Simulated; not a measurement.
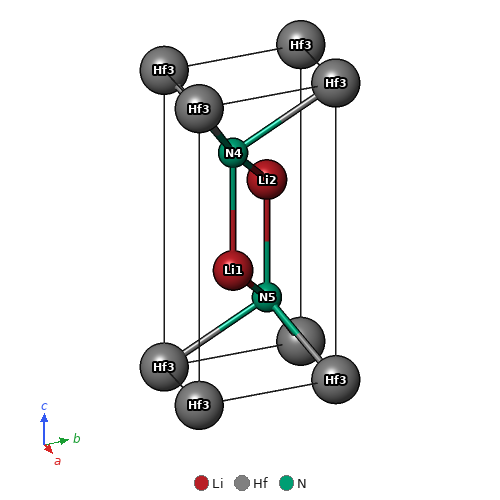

The system is Li₂HfN₂ (P-3m1, No. 164; 5 atoms in the cell); the picture shows the reference structure. The cell is strained homogeneously, by one strain along x and y and another along z, with fractional coordinates fixed (x along [1 0 0], z along [0 0 1] of the conventional cell). First axis: strain along x and y. Second axis: strain along z. The grid has 5 × 5 points. All energies are given in meV/atom relative to the lowest grid point. The reference cell is the one listed in the database, not relaxed at this level. Method: DFT LDA, scalar-relativistic, plane waves, PAW. Settings: cutoff 420 eV, k-mesh 9×9×6 in the order of the run's cell vectors, gaussian smearing 0.05 eV, no spin polarisation.

Its coordinates:

```xyz
5
Lattice="3.2371 0.0000 0.0000 -1.6186 2.8034 0.0000 0.0000 0.0000 5.4236" Properties=species:S:1:pos:R:3 pbc="T T T"
Li    1.6186    0.9345    2.0761
Li    0.0000    1.8690    3.3475
Hf    0.0000    0.0000    0.0000
N     1.6186    0.9345    4.2271
N     0.0000    1.8690    1.1965
```

Range: strain along x and y from −8 to 8 %; strain along z from −8 to 8 %.

### What will the energy surface look like?

The lowest grid point is at strain along x and y = 0 %, strain along z = 0 %. The bottom of the well lies between grid points, at about strain along x and y = −1 %, strain along z = −1 %, about 6.4 meV/atom lower on the interpolated surface. It is the only kind of minimum in the scanned range. The highest grid point, strain along x and y = 8 %, strain along z = 8 %, lies 327 meV/atom above the lowest. Round the minimum the valley is somewhat tilted: raising strain along x and y shifts the best value of strain along z downwards (coupling k₁₂/√(k₁₁k₂₂) about 0.4). The gap on the k-mesh is 1.8 eV at the lowest point and runs from 0.8 to 2.2 eV over the map.

| strain along z ↓, strain along x and y → | −8 | −4 | 0 | 4 | 8 |
| --- | --- | --- | --- | --- | --- |
| 8 | 164 | 66 | 78 | 172 | 327 |
| 4 | 145 | 28 | 27 | 112 | 261 |
| 0 | 158 | 18 | 0 | 73 | 213 |
| −4 | 208 | 40 | 0 | 57 | 184 |
| −8 | 299 | 97 | 32 | 68 | 179 |

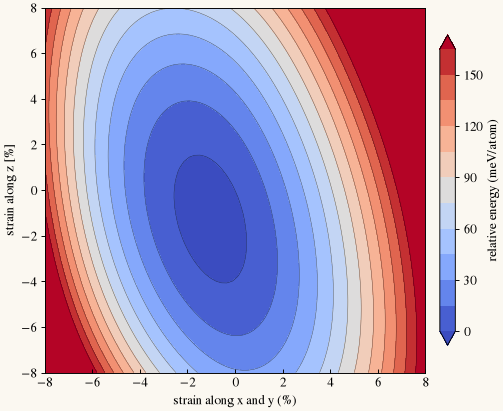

In the figure: filled contours, one colour for all values above the top of the scale. Between grid points the surface is interpolated.
